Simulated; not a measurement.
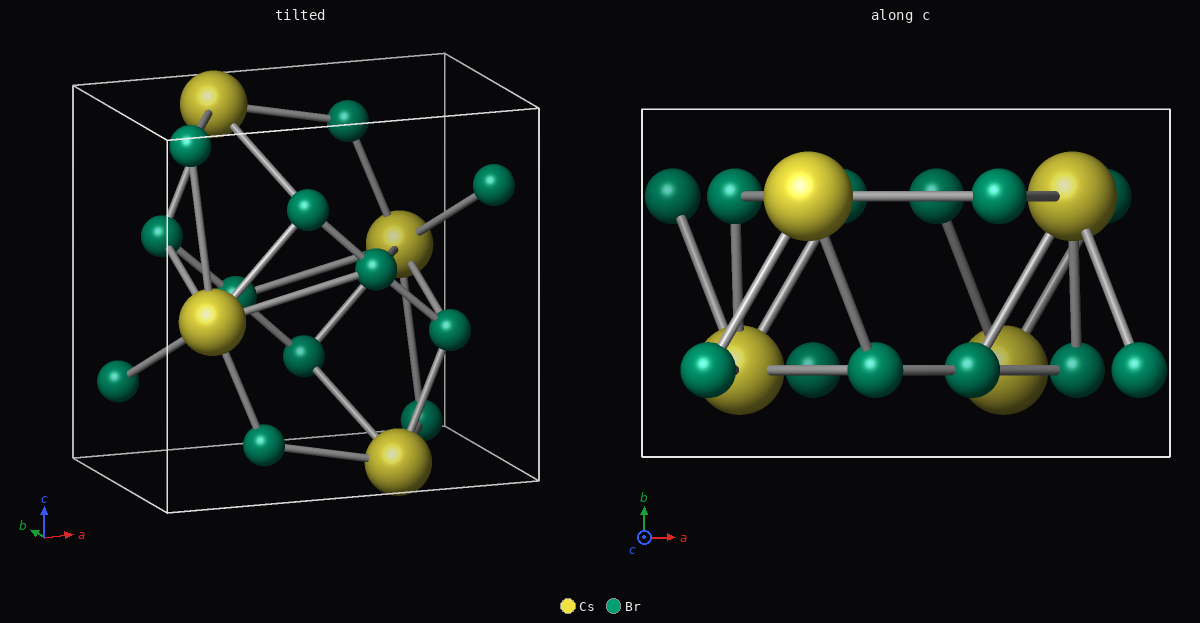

An orthographic ball-and-stick view of the structure, slightly off an axis and along the c axis. The parallelepiped is the conventional unit cell.

CsBr₃, space group Pnma (No. 62), a = 10.075 Å, b = 6.632 Å, c = 9.672 Å, α = 90.00°, β = 90.00°, γ = 90.00°. It goes back to a structure listed in the Materials Project. Earlier steps of the study, as a rule a relaxation of our own, may have changed the cell and positions, so they can lie some per cent off the listed ones. It was the input of a calculation with the program.

This one geometry was computed with an electronic-structure code (DFT, plane waves, PAW) at five levels of theory: PBE0, PBE, r2SCAN, PBE with spin-orbit coupling and HSE06. It was relaxed beforehand with r2SCAN.

How does the band gap change with the level of theory?

PBE with spin-orbit coupling: a gap of 2.14 eV, indirect; PBE: a gap of 2.22 eV, indirect; r2SCAN: a gap of 2.48 eV, indirect; HSE06: a gap of 3.32 eV, indirect; PBE0: a gap of 4.05 eV, indirect.

Collect the results in a table.

| level | cutoff (eV) | k-mesh of the run's cell | gap (eV) | pressure (GPa) |
| --- | --- | --- | --- | --- |
| PBE0 | 420 | 2×2×2 | 4.05 | 0.0 |
| PBE | 420 | 4×4×4 | 2.22 | 0.7 |
| r2SCAN | 500 | 4×4×4 | 2.48 | 0.0 |
| PBE with spin-orbit coupling | 420 | 4×4×4 | 2.14 | 0.7 |
| HSE06 | 420 | 2×2×2 | 3.32 | 0.1 |

Gaps are taken on the k-mesh, the band path or extra points of each run.

Time and hardware: 5 timed runs behind this (inputs of 16 atoms) took 10 to 93 s of wall time each (median 18 s), on one NVIDIA H100 GPU, with 2 threads of AMD EPYC 7R13 (Zen 3). Among them: PBE band structure, 10 s; r2SCAN single point, 11 s; PBE0 single point, 77 s; HSE06 single point, 93 s. This isn't a like-for-like benchmark. The hosts were shared with other jobs. The program was a development build.
